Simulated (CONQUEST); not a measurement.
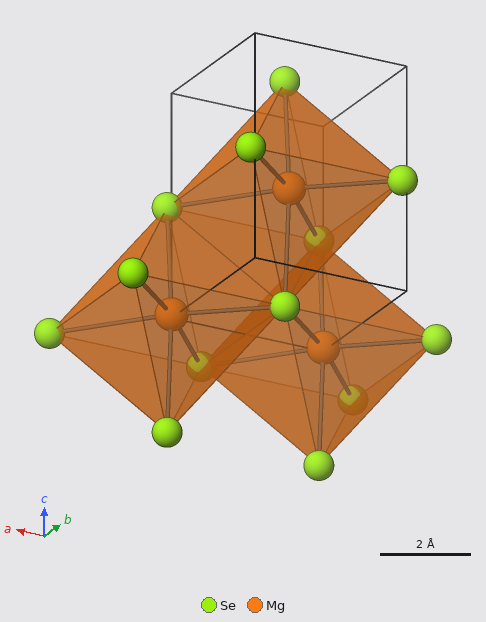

Fig. 1: The structure as given in the input (polyhedral view of the cell of the calculation, seen at an oblique angle; polyhedra are completed across the faces of the cell).

**Run report: MgSe, density-of-states run**

- system: MgSe (P1, 4 atoms in the cell)
- method: Kohn-Sham DFT of a periodic cell, PBEsol, PseudoDojo NC PBEsol, no spin polarisation (CONQUEST 1.3)

The structure derives from an entry of the Crystallography Open Database. It belongs to a series of runs on one base structure; here: atoms moved at random by about 0.1 A.

### What the program printed
```
Simulation cell dimensions:     7.2838 a0 x     7.2838 a0 x    10.3009 a0

      Atomic coordinates (a0)
         Atom         X         Y         Z  Species
            1    0.1093    7.1049    5.1130        1
            2    3.7512    3.4630   10.2635        1
            3    0.0372    0.0774    0.1340        2
            4    3.6792    3.7193    5.2844        2

         Monkhorst-Pack mesh:   6 x   6 x   4 gamma-centred
        This calculation includes non-local pseudopotentials,
         with a maximum core radius of      9.03060065

    Job title: MgSe
    Job to be run: static calculation

    Ground state search:
      Support functions represented with PAO basis
      1:1 PAO to SF mapping
      Non-spin-polarised electrons
      Solving for the K matrix using diagonalisation
      Using Fermi-Dirac smearing

    Integration grid size:     36 x   36 x   48

    Integration grid spacing:  0.202 a0 x 0.202 a0 x 0.215 a0

    Number of species:  2
    --------------------------------------------------------
    |   #  mass (au)  Charge (e)  SF Rad (a0)  NSF  Label  |
    --------------------------------------------------------
    |   1     78.960      16.000        6.653   18  Se     |
    |   2     24.310      10.000        9.442    9  Mg     |
    --------------------------------------------------------
          SCF tolerance:                 0.00000100
          SCF iterations:               100

    LibXC version:  6. 2. 2
    Using the GGA functional Perdew, Burke & Ernzerhof SOL
    Using the GGA functional Perdew, Burke & Ernzerhof SOL

           radial cut-off to be used is taken to be max PAO cut-off radius for this species:    6.366323

           greatest ang. mom. for making density from PAOs:  2

           radial cut-off to be used is taken to be max PAO cut-off radius for this species:    9.030601

           greatest ang. mom. for making density from PAOs:  1
    Minimum blocs/proc is      972. Maximum blocs/proc is      972
    set_atom_dens: In set_atomic_density, electrons :      52.000000000000
 matrix_size & matrix_size_padH =           54          54

    Screened ion int: energy:    -274.352544775208 Ha

    new_SC_potl: Starting.  Tolerance:  0.10000E-05

    PulayMixSC: Starting Pulay mixing, A_up =  0.500 A_dn =  0.500
    PulayMixSC: Spin non-polarised calculation.
          Harris-Foulkes Energy            :      -360.979837014235159 Ha
          (TS=0 as O(N) or entropic contribution is negligible)
          DFT Total Energy                 :      -360.944402268234853 Ha
          Total number of electrons        :        52.000000000000135
    PulayMixSC: Pulay iteration     1 residual:              0.16356E-02
          Harris-Foulkes Energy            :      -360.958995229465302 Ha
          GroundState Energy (E-(1/2)TS)   :      -360.958995524724230 Ha
          Free Energy (E-TS)               :      -360.958995819983159 Ha
          DFT Total Energy                 :      -360.957109651396536 Ha
          Total number of electrons        :        52.000016046125658
    PulayMixSC: Pulay iteration     2 residual:              0.56207E-03
          Harris-Foulkes Energy            :      -360.957504843573304 Ha
          GroundState Energy (E-(1/2)TS)   :      -360.957505293001248 Ha
          Free Energy (E-TS)               :      -360.957505742429248 Ha
          DFT Total Energy                 :      -360.957355208387071 Ha
          Total number of electrons        :        52.000026686781879
    PulayMixSC: Pulay iteration     3 residual:              0.19110E-03
          Harris-Foulkes Energy            :      -360.957376386419412 Ha
          GroundState Energy (E-(1/2)TS)   :      -360.957376867803646 Ha
          Free Energy (E-TS)               :      -360.957377349187936 Ha
          DFT Total Energy                 :      -360.957376032675825 Ha
          Total number of electrons        :        52.000030812260583
    PulayMixSC: Pulay iteration     4 residual:              0.27674E-04
          Harris-Foulkes Energy            :      -360.957376165503319 Ha
          GroundState Energy (E-(1/2)TS)   :      -360.957376647662045 Ha
          Free Energy (E-TS)               :      -360.957377129820713 Ha
          DFT Total Energy                 :      -360.957376154459553 Ha
          Total number of electrons        :        52.000033726514509
    PulayMixSC: Pulay iteration     5 residual:              0.14488E-05
          Harris-Foulkes Energy            :      -360.957376151244887 Ha
          GroundState Energy (E-(1/2)TS)   :      -360.957376632351838 Ha
          Free Energy (E-TS)               :      -360.957377113458847 Ha
          DFT Total Energy                 :      -360.957376150377627 Ha
          Total number of electrons        :        52.000033864075647
    PulayMixSC: Pulay iteration     6 residual:              0.37587E-06
    PulayMixSC: Reached SCF tolerance of  0.37587E-06 after      6 iterations
      | Number of electrons      =        52.000034
      |* band energy as 2Tr[K.H] =       -77.816456385564379 Ha
      |  screened ion-ion energy =      -274.352544775207832 Ha
      |  Ha correction           =         0.485429567690036 Ha
      |  XC correction           =        -9.273815271957078 Ha
      | GS Energy as E-(1/2)TS   =      -360.957376632351838 Ha
      | Free Energy as E-TS      =      -360.957377113458847 Ha
      |* Harris-Foulkes energy   =      -360.957376151244887 Ha
      |* DFT total energy        =      -360.957376150377627 Ha
      |  estimated accuracy      =        -0.000000000867260 Ha
    get_E_and_F: Change in energy during last step of electronic optimisation:  0.14258E-07

    BIBLIOGRAPHY: Please consider citing the following references in the conquest.bib file

    CONQUEST:         Bowler2002pt, Miyazaki2004, Nakata2020
    Basis:            Bowler2019
    DM:               Bowler:2006xr
    Pseudopotentials: Hamann2013, Bowler2019
    XC references from LibXC:
```

### File coords.dat
```
    7.2838341950     0.0000000000     0.0000000000
    0.0000000000     7.2838341950     0.0000000000
    0.0000000000     0.0000000000    10.3008971053
4
  0.0150050000   0.9754300000   0.4963690000 1 T T T
  0.5150050000   0.4754300000   0.9963690000 1 T T T
  0.0051135000   0.0106235000   0.0130045000 2 T T T
  0.5051135000   0.5106235000   0.5130045000 2 T T T
```

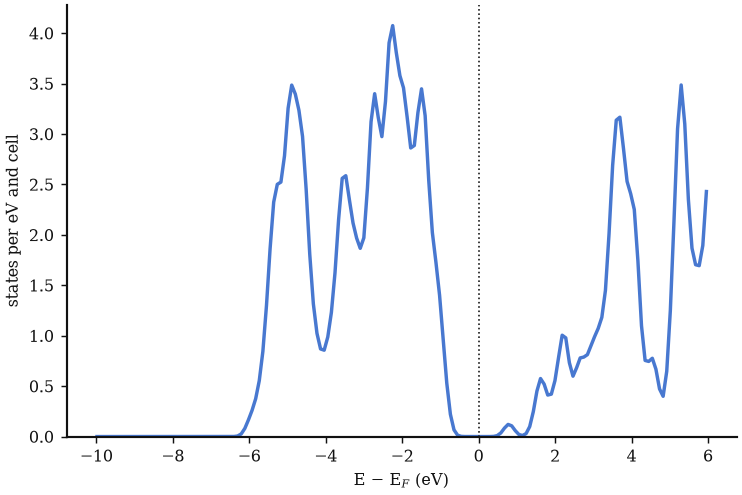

Fig. 2: Density of states from the levels on the mesh of the run, whose fine structure reflects that mesh, with energies from the Fermi level of the run. At the top of the window the curve may fall because the computed bands end.

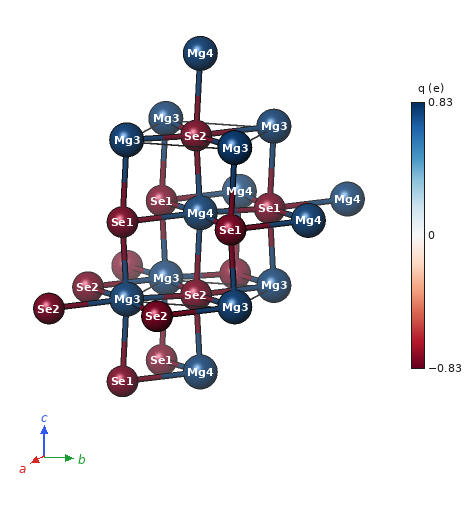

Fig. 3: Mulliken charges, as the colour of each atom (ball-and-stick view of the cell of the calculation, seen slightly off an axis; bonded neighbours outside the cell are drawn too; atoms are numbered from 1 in the order of the input). By element: Se −0.79 and Mg +0.79 e.

This output came from the following input.

### Input file
```
IO.Title MgSe
IO.Coordinates coords.dat
IO.FractionalAtomicCoords T
IO.Iprint 2
IO.Iprint_init 1
General.NumberOfSpecies 2
General.PseudopotentialType hamann
AtomMove.TypeOfRun static
AtomMove.FullStress T
Grid.GridCutoff 100
DM.SolutionMethod diagon
Diag.MPMesh T
Diag.GammaCentred T
Diag.MPMeshX 6
Diag.MPMeshY 6
Diag.MPMeshZ 4
Diag.kT 0.00367493
minE.SCTolerance 1e-6
SC.MaxIters 100
IO.AtomChargeOutput T
IO.writeDOS T
IO.write_proj_DOS T
%block ChemicalSpeciesLabel
1 78.960 Se
2 24.310 Mg
%endblock
```

Run as:
```bash
Conquest, then PostProcessCQ with the Process lines added to Conquest_input
```

### Results in brief

| quantity | value |
| --- | --- |
| outcome | converged |
| space group (tolerance 0.01 Å) | P1 (1) |
| electrons treated | 52 |
| free energy | −9822.1506 eV |
| Fermi energy of the self-consistent step | −4.902 eV |
| gap on the k-point mesh | 1.65 eV |
| hardware | 1 thread of AMD EPYC (Zen 5), 176 GiB of memory available, shared host |
| wall time | 41 s |
| peak memory | 0.42 GiB |
